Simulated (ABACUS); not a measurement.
# NdN (Fm-3m) in ABACUS: further runs

The runs below take NdN through single point, relaxation of cell and atoms, with PBE.

Program: ABACUS 3.10.1. These are calculated values, not measurements. Logs are shortened: lines on timing, memory, paths and dates and some standing lists are left out, and cuts for length are marked.

### Step 1. Starting point

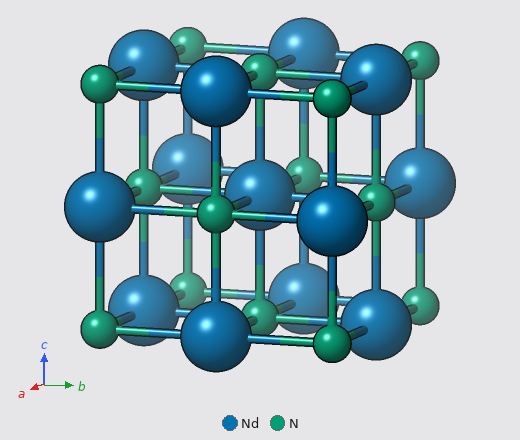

The structure, seen slightly off an axis (neodymium blue, nitrogen teal).

### Step 2. Single point, PBE

File INPUT:

```
INPUT_PARAMETERS
suffix              NdN
calculation         scf
basis_type          pw
pseudo_dir          ./
symmetry            1
dft_functional      pbe
ecutwfc             84
pseudo_rcut         10
nspin               1
nbands              18
ks_solver           dav
smearing_method     fd
smearing_sigma      0.00367493
scf_thr             1e-08
scf_nmax            100
mixing_type         broyden
mixing_beta         0.7
cal_force           1
cal_stress          1
out_chg             1
kpar                4
```

File STRU:

```
ATOMIC_SPECIES
Nd 144.2420 Nd.upf
N 14.0070 N.upf

LATTICE_CONSTANT
6.8575742233

LATTICE_VECTORS
0.0000000000 0.7071067812 0.7071067812
0.7071067812 0.0000000000 0.7071067812
0.7071067812 0.7071067812 0.0000000000

ATOMIC_POSITIONS
Cartesian

Nd
0.0
1
0.7071067812 0.7071067812 0.7071067812 1 1 1

N
0.0
1
0.0000000000 0.0000000000 0.0000000000 1 1 1
```

File KPT:

```
K_POINTS
0
Gamma
7 7 7 0 0 0
```

Potentials or basis: PseudoDojo NC SR 0.4.1 PBE standard, lanthanides 3+ (f in core), plane waves.

Launch:

```
OMP_NUM_THREADS=1 mpirun -np 4 abacus > log
```

running log:

```text
ABACUS v3.10.1

               Atomic-orbital Based Ab-initio Computation at UStc

 ------------------------------------------------------------------------------------

 READING GENERAL INFORMATION
                           global_out_dir = OUT.NdN/
                           global_in_card = INPUT
                               pseudo_dir = ./
                              orbital_dir =
                                    DSIZE = 4
                                    GSIZE = 1

 READING UNITCELL INFORMATION
                                    ntype = 2
                  lattice constant (Bohr) = 6.85757
              lattice constant (Angstrom) = 3.62887

 READING ATOM TYPE 1
                               atom label = Nd
                      L=0, number of zeta = 1
                      L=1, number of zeta = 1
                      L=2, number of zeta = 1
             number of atom for this type = 1

 READING ATOM TYPE 2
                               atom label = N
                      L=0, number of zeta = 1
                      L=1, number of zeta = 1
                      L=2, number of zeta = 1
             number of atom for this type = 1

                        TOTAL ATOM NUMBER = 2
CARTESIAN COORDINATES ( UNIT =       6.857574223300 Bohr ).
    atom                   x                   y                   z     mag                  vx                  vy                  vz
tauc_Nd1            0.7071067812        0.7071067812        0.7071067812  0.0000        0.0000000000        0.0000000000        0.0000000000
tauc_N1            0.0000000000        0.0000000000        0.0000000000  0.0000        0.0000000000        0.0000000000        0.0000000000

                          Volume (Bohr^3) = 228.032
                             Volume (A^3) = 33.7909

 Lattice vectors: (Cartesian coordinate: in unit of a_0)
                   +0           +0.707107           +0.707107
            +0.707107                  +0           +0.707107
            +0.707107           +0.707107                  +0
 Reciprocal vectors: (Cartesian coordinate: in unit of 2 pi/a_0)
            -0.707107           +0.707107           +0.707107
            +0.707107           -0.707107           +0.707107
            +0.707107           +0.707107           -0.707107
 The esolver type has been set to : ksdft_pw

                PAO radial cut off (Bohr) = 10

 Read in pseudopotential file is Nd.upf
                     pseudopotential type = NC
          exchange-correlation functional = PBE
                 nonlocal core correction = 1
                        valence electrons = 11
                                     lmax = 3
                           number of zeta = 4
                     number of projectors = 7
                           L of projector = 0
                           L of projector = 0
                           L of projector = 1
                           L of projector = 1
                           L of projector = 2
                           L of projector = 2
                           L of projector = 3
                PAO radial cut off (Bohr) = 10

 Read in pseudopotential file is N.upf
                     pseudopotential type = NC
          exchange-correlation functional = PBE
                 nonlocal core correction = 1
                        valence electrons = 5
                                     lmax = 1
                           number of zeta = 2
                     number of projectors = 4
                           L of projector = 0
                           L of projector = 0
                           L of projector = 1
                           L of projector = 1
     initial pseudo atomic orbital number = 14

 SETUP THE ELECTRONS NUMBER
            electron number of element Nd = 11
      total electron number of element Nd = 11
             electron number of element N = 5
       total electron number of element N = 5
            AUTOSET number of electrons:  = 16
                           occupied bands = 8
                                   NBANDS = 18
                                   NLOCAL = 18

%%%%%%%%%%%%%%%%%%%%%%%%%%%%%%%%%%%%%%%%%%%%%%%%%%%%%%%%%%%%%%%%%%%%%%%%%%%%%%%%%%%%%%%%%%%%%%%%%%%%%%%%%%
 Warning: the number of valence electrons in pseudopotential > 6 for Nd: [Xe] 4f4 6s2
 Pseudopotentials with additional electrons can yield (more) accurate outcomes, but may be less efficient.
 If you're confident that your chosen pseudopotential is appropriate, you can safely ignore this warning.
%%%%%%%%%%%%%%%%%%%%%%%%%%%%%%%%%%%%%%%%%%%%%%%%%%%%%%%%%%%%%%%%%%%%%%%%%%%%%%%%%%%%%%%%%%%%%%%%%%%%%%%%%%

[... 44 lines left out ...]
                             BRAVAIS TYPE = 3
                     BRAVAIS LATTICE NAME = 03. Cubic F (face-centered)
                                    ibrav = 3
                                    IBRAV = 3
                                  BRAVAIS = FACE CENTERED CUBIC
                       LATTICE CONSTANT A = 1.41421
Original cell was already a primitive cell.
                        ROTATION MATRICES = 48
              PURE POINT GROUP OPERATIONS = 48
                   SPACE GROUP OPERATIONS = 48
                              POINT GROUP = O_h
               POINT GROUP IN SPACE GROUP = O_h

 SETUP K-POINTS
                                    nspin = 1
                   Input type of k points = Monkhorst-Pack(Gamma)
                                   nkstot = 343
                       right hand lattice = 1
(for reciprocal lattice: )
                             BRAVAIS TYPE = 2
                     BRAVAIS LATTICE NAME = 02. Cubic I (body-centered)
                                    ibrav = 2
                       right hand lattice = 1
(for k-lattice: )
                             BRAVAIS TYPE = 2
                     BRAVAIS LATTICE NAME = 02. Cubic I (body-centered)
                                    ibrav = 2
                       right hand lattice = 1
                        ROTATION MATRICES = 48
                               nkstot_ibz = 20
K-POINTS REDUCTION ACCORDING TO SYMMETRY
     IBZ    DIRECT_X    DIRECT_Y    DIRECT_Z  WEIGHT  ibz2bz
       1  0.00000000  0.00000000  0.00000000  0.0029       0
       2  0.14285714  0.14285714  0.14285714  0.0233       1
       3  0.28571429  0.28571429  0.28571429  0.0233       2
       4  0.42857143  0.42857143  0.42857143  0.0233       3
       5  0.14285714  0.14285714  0.00000000  0.0175       8
       6  0.28571429  0.14285714  0.28571429  0.0700       9
[... 12 lines left out ...]
      19 -0.42857143  0.42857143  0.14285714  0.0700      74
      20 -0.28571429  0.42857143  0.28571429  0.0700      75

                               nkstot now = 20
[... K-POINTS DIRECT COORDINATES: 20 rows ...]

           k-point number in this process = 5
       minimum distributed K point number = 5
[... stars of the k points ...]

[... K-POINTS CARTESIAN COORDINATES: 5 rows ...]

[... K-POINTS DIRECT COORDINATES: 5 rows ...]

 SETUP PLANE WAVES FOR WAVE FUNCTIONS
     energy cutoff for wavefunc (unit:Ry) = 84
              fft grid for wave functions = [ 45, 45, 45 ]
                    number of plane waves = 3479
                         number of sticks = 301

 PARALLEL PW FOR WAVE FUNCTIONS
     PROC   COLUMNS(POT)             PW
        1            301           3479
 --------------- sum -------------------
        1            301           3479

 SETUP NONLOCAL PSEUDOPOTENTIALS IN PLANE WAVE BASIS
 Nd non-local projectors:
 projector 1 L=0
 projector 2 L=0
 projector 3 L=1
 projector 4 L=1
 projector 5 L=2
 projector 6 L=2
 projector 7 L=3
 N non-local projectors:
 projector 1 L=0
 projector 2 L=0
 projector 3 L=1
 projector 4 L=1
      TOTAL NUMBER OF NONLOCAL PROJECTORS = 33

 Init Non-Local PseudoPotential table :
 Init Non-Local-Pseudopotential done.

                                     npwx = 2975

 Make real space PAO into reciprocal space.
       max mesh points in Pseudopotential = 1001
     dq(describe PAO in reciprocal space) = 0.01
                                    max q = 1104

 number of pseudo atomic orbitals for Nd is 4
WARNING: norm of atomic wavefunction # 3 of atomic type Nd is 0.999619, renormalized
WARNING: norm of atomic wavefunction # 4 of atomic type Nd is 0.998596, renormalized

 number of pseudo atomic orbitals for N is 2
WARNING: norm of atomic wavefunction # 2 of atomic type N is 0.999999, renormalized

 -------------------------------------------
 SELF-CONSISTENT
 -------------------------------------------
                                 init_chg = atomic

 PW ALGORITHM --------------- ION=   1  ELEC=   1--------------------------------

 Density error is 0.817996846817
                          Error Threshold = 0.01
----------------------------------------------------------
     Energy           Rydberg                 eV
----------------------------------------------------------
 E_KohnSham     -96.9991167275       -1319.7406884608
 E_Harris       -95.4993187121       -1299.3348896032
 E_Fermi        0.7963015091         10.8342378491
----------------------------------------------------------
[... 75 lines left out ...]
 Density error is 2.4021404656e-09
                          Error Threshold = 9.72014981877e-09
----------------------------------------------------------
     Energy           Rydberg                 eV
----------------------------------------------------------
 E_KohnSham     -97.3895530068       -1325.0528465660
 E_KS(sigma->0) -97.3894274904       -1325.0511388273
 E_Harris       -97.3896051849       -1325.0535564853
 E_band         -1.2292625360        -16.7249748270
 E_one_elec     -1.1076935570        -15.0709440126
 E_Hartree      9.9759081625         135.7291937354
 E_xc           -24.8743015452       -338.4322347850
 E_Ewald        -81.3832150343       -1107.2754460263
 E_entropy(-TS) -0.0002510329        -0.0034154775
 E_descf        0.0000000000         0.0000000000
 E_exx          0.0000000000         0.0000000000
 E_Fermi        0.8880426740         12.0824404337
----------------------------------------------------------

 charge density convergence is achieved
 final etot is -1325.0528466 eV
 EFERMI = 12.082440434 eV

 STATE ENERGY(eV) AND OCCUPATIONS    NSPIN == 1
 1/5 kpoint (Cartesian) = 0.0000 0.0000 0.0000 (2975 pws)
       1       -24.2847     0.00583090
       2       -4.88317     0.00583090
       3       -4.88317     0.00583090
       4       -4.88317     0.00583090
       5      -0.265632     0.00583090
       6        12.1387     0.00142837
[... 79 lines left out ...]
       6        10.4834      0.0349854
[... 10 lines left out ...]
      17        32.0386        0.00000
      18        33.5049        0.00000

------------------------------------------------------------------------------------------
 TOTAL-FORCE (eV/Angstrom)
------------------------------------------------------------------------------------------
                       Nd1         0.0000000000         0.0000000000         0.0000000000
                        N1         0.0000000000         0.0000000000         0.0000000000
------------------------------------------------------------------------------------------

----------------------------------------------------------------
 TOTAL-STRESS (KBAR)
----------------------------------------------------------------
        18.0911661843         0.0000000000        -0.0000000000
         0.0000000000        18.0911661843        -0.0000000000
         0.0000000000        -0.0000000000        18.0911661843
----------------------------------------------------------------
 TOTAL-PRESSURE: 18.091166 KBAR

 --------------------------------------------
 !FINAL_ETOT_IS -1325.0528465660174788 eV
 --------------------------------------------
```

It took 3.9 s on 4 MPI ranks of AMD EPYC 9R14 (Zen 4), shared host; peak memory 0.36 GiB.

What came out:

* Free energy: -1325.0528 eV
* Band gap on the k mesh: none (metal or under the smearing width)

Caveat: the local potential of these files has a noisy tail that shifts the pressure, which isn't listed; the 4f electrons are frozen in the core as for a trivalent ion, so they carry no moment and show no levels; the run has no spin polarisation, though such a crystal can be magnetic. With open d or f shells a metallic result of PBE can be an artefact of self-interaction; +U or a hybrid may open a gap.

### Step 3. Relaxation of cell and atoms, PBE

File INPUT:

```
INPUT_PARAMETERS
suffix              NdN
calculation         cell-relax
basis_type          pw
pseudo_dir          ./
latname             fcc
symmetry            1
dft_functional      pbe
ecutwfc             84
pseudo_rcut         10
nspin               1
nbands              12
ks_solver           dav
smearing_method     fd
smearing_sigma      0.00367493
scf_thr             1e-08
scf_nmax            100
mixing_type         broyden
mixing_beta         0.7
cal_force           1
cal_stress          1
relax_nmax          60
force_thr_ev        0.005
relax_method        cg
out_stru            1
stress_thr          0.2
kpar                4
```

File STRU:

```
ATOMIC_SPECIES
Nd 144.2420 Nd.upf
N 14.0070 N.upf

LATTICE_CONSTANT
9.6980744716

ATOMIC_POSITIONS
Direct

Nd
0.0
1
0.5000000000 0.5000000000 0.5000000000 1 1 1

N
0.0
1
0.0000000000 0.0000000000 0.0000000000 1 1 1
```

KPT is that of step 2.

Potentials or basis: PseudoDojo NC SR 0.4.1 PBE standard, lanthanides 3+ (f in core), plane waves.

Launch:

```
OMP_NUM_THREADS=1 mpirun -np 4 abacus > log
```

running log:

```text
ABACUS v3.10.1

               Atomic-orbital Based Ab-initio Computation at UStc

 ------------------------------------------------------------------------------------

 READING GENERAL INFORMATION
                           global_out_dir = OUT.NdN/
                           global_in_card = INPUT
                               pseudo_dir = ./
                              orbital_dir =
                                    DSIZE = 4
                                    GSIZE = 1

 READING UNITCELL INFORMATION
                                    ntype = 2
                  lattice constant (Bohr) = 9.69807
              lattice constant (Angstrom) = 5.132

 READING ATOM TYPE 1
                               atom label = Nd
                      L=0, number of zeta = 1
                      L=1, number of zeta = 1
                      L=2, number of zeta = 1
[... 214 lines left out ...]
 Init Non-Local-Pseudopotential done.

                                     npwx = 2975

 Make real space PAO into reciprocal space.
       max mesh points in Pseudopotential = 1001
     dq(describe PAO in reciprocal space) = 0.01
                                    max q = 1841

 number of pseudo atomic orbitals for Nd is 4
WARNING: norm of atomic wavefunction # 3 of atomic type Nd is 0.999619, renormalized
WARNING: norm of atomic wavefunction # 4 of atomic type Nd is 0.998596, renormalized

 number of pseudo atomic orbitals for N is 2
WARNING: norm of atomic wavefunction # 2 of atomic type N is 0.999999, renormalized

 -------------------------------------------
 STEP OF RELAXATION : 1
 -------------------------------------------
                                 init_chg = atomic

 PW ALGORITHM --------------- ION=   1  ELEC=   1--------------------------------

 Density error is 0.802129628461
                          Error Threshold = 0.01
----------------------------------------------------------
     Energy           Rydberg                 eV
----------------------------------------------------------
 E_KohnSham     -97.0080441185       -1319.8621518471
 E_Harris       -95.5214154253       -1299.6355308085
 E_Fermi        0.8956894912         12.1864807186
----------------------------------------------------------
[... 563 lines left out ...]
 Largest gradient in stress is 0.079915 kbar.
 Threshold is 0.200000 kbar.

 Relaxation is converged!

 --------------------------------------------
 !FINAL_ETOT_IS -1325.0552940112527267 eV
 --------------------------------------------
```

Run time: 12 s. Hardware: 4 MPI ranks of AMD EPYC 9R14 (Zen 4), shared host; peak memory 0.36 GiB.

What came out:

```yaml
Free_energy: -1325.0553 eV
Band_gap_on_the_k_mesh: none (metal or under the smearing width)
```

Caveat: the local potential of these files has a noisy tail that shifts the pressure, which isn't listed; the 4f electrons are frozen in the core as for a trivalent ion, so they carry no moment and show no levels; the run has no spin polarisation, though such a crystal can be magnetic.
